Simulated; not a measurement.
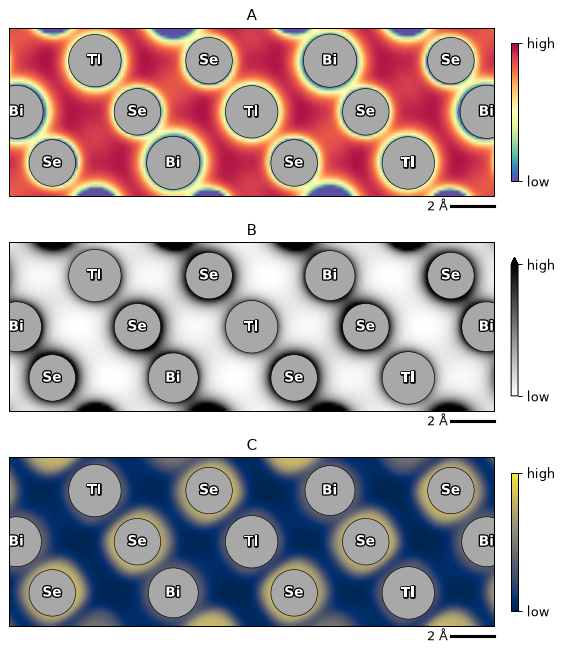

TlBiSe2: 3 fields on the (110) plane of the conventional cell, with unlabelled colour scales. Grey discs cover the atomic cores.

Space group R-3m; a structure from a database of computed crystals, not necessarily the ambient phase; started from the database structure prototype, which need not be the ambient phase; changed on purpose from its base cell (hydrostatic strain -3.2%); computed pressure about 6 GPa in this cell.

Theory: DFT, HSE06, plane waves, PAW.

```yaml
crystal:
  lattice:
    - [4.11461, 0.00000, 0.00000]
    - [-2.05730, 3.56335, 0.00000]
    - [0.00000, 0.00000, 21.83140]
  atoms:
    - { symbol: Tl, position: [0.33333, 0.66667, 0.16667] }
    - { symbol: Tl, position: [0.00000, 0.00000, 0.50000] }
    - { symbol: Tl, position: [0.66667, 0.33333, 0.83333] }
    - { symbol: Bi, position: [0.00000, 0.00000, 0.00000] }
    - { symbol: Bi, position: [0.66667, 0.33333, 0.33333] }
    - { symbol: Bi, position: [0.33333, 0.66667, 0.66667] }
    - { symbol: Se, position: [0.66667, 0.33333, 0.07614] }
    - { symbol: Se, position: [0.33333, 0.66667, 0.40947] }
    - { symbol: Se, position: [0.00000, 0.00000, 0.74281] }
    - { symbol: Se, position: [0.00000, 0.00000, 0.25719] }
    - { symbol: Se, position: [0.66667, 0.33333, 0.59053] }
    - { symbol: Se, position: [0.33333, 0.66667, 0.92386] }
```

Match the panels to the quantities (electron localisation function, electrostatic potential energy of an electron and valence pseudo-density).

Panel A: electrostatic potential energy of an electron (low next to the atoms, rising into the space between them). Panel B: valence pseudo-density. Panel C: electron localisation function. From the grid: Bi–Se (2.90 Å): ρ at the midpoint is about 0.31 e/Å³; the ELF is about 0.40 at the midpoint. Tl–Se (3.09 Å): ρ is about 0.19 e/Å³ halfway; the ELF is about 0.20 at the midpoint.

Timing: the HSE06 single point behind this (4 atoms in its input) took 5 min of wall time on 4 threads of Arm Neoverse V1, with a peak memory of 3.4 GiB. Command: `dft run input.yaml --threads 4 --pin off --max-ram 4608MiB --backend cpu --events-out ev --progress --plain --runs-dir out`. The host was shared with other jobs. The program was a development build.
